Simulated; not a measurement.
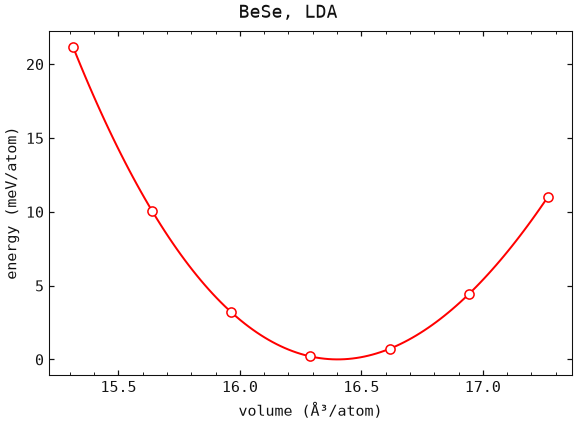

Plotted: energy against volume for BeSe, space group F-43m (No. 216).

Starting cell:
```
CELL_PARAMETERS angstrom
0.00000 2.53500 2.53500
2.53500 0.00000 2.53500
2.53500 2.53500 0.00000
ATOMIC_POSITIONS crystal
Se 0.75000 0.75000 0.75000
Be 0.00000 0.00000 0.00000
```

Method: plane-wave DFT, no spin polarisation; energies at scaled volumes of the given cell, shape and fractions fixed, counted from the fit's minimum, third-order Birch-Murnaghan fit. Level: LDA.

| setting | value |
| --- | --- |
| k mesh | 9×9×9 |
| occupations | Fermi–Dirac |
| smearing width | 0.05 eV |
| potentials | built-in PAW |
| wave cutoff | 420 eV |
| density cutoff | 1680 eV |

This calculation gives: equilibrium volume 16.40 Å³/atom and bulk modulus 83.9 GPa.

Now Se is replaced by S on all its sites, which gives BeS in the same structure. Predict the effect.

The equilibrium volume falls from 16.40 to 13.79 Å³/atom (−16 %) and the bulk modulus rises from 83.9 to 102.2 GPa (+22 %).

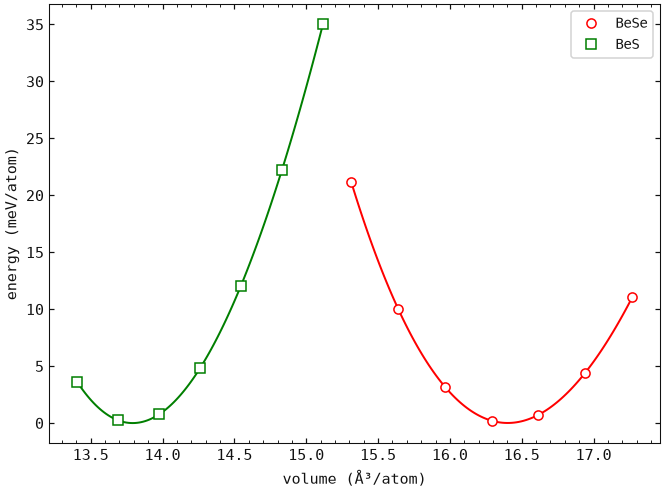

The two results together.

V0 and the bulk modulus come from third-order Birch–Murnaghan fits.

Time and hardware: of two timed runs behind this (LDA equation of state; inputs of 2 atoms), the shorter took 6.8 s of wall time and the longer 9.8 s, on 1 to 2 threads of Arm Neoverse V1 or Intel Xeon at 2.3 GHz. The hosts were shared with other jobs. The program was a development build.
